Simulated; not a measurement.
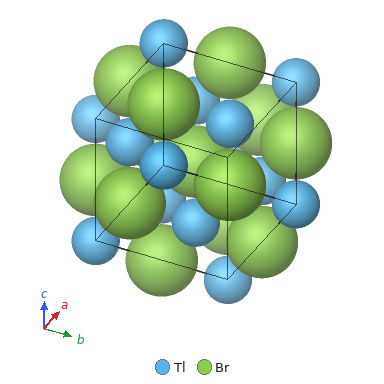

Crystal structure, space-filling style, seen from a general direction. The conventional unit cell is outlined; an atom on or near a face, edge or corner is repeated at each equivalent position. Cell: a = 6.778 Å, b = 6.778 Å, c = 6.778 Å, α = 90.00°, β = 90.00°, γ = 90.00°.

Caption:

Composition: TlBr. The space group is Fm-3m (No. 225); the lattice is face-centred cubic. The arrangement is known as rock salt (NaCl type). The cell has 8 atoms, namely 4 Tl, 4 Br.

It derives from a structure listed in the Materials Project. Earlier steps of the study may have refined or changed the cell and positions. It was the input of a calculation with the program.

Run time: the PBE+D3(BJ) single point behind this (8 atoms in its input) needed 12 s of wall time on one thread of Arm Neoverse V1, with a peak memory of 0.49 GiB. The host was shared, so the time is rough. The program was a development build.
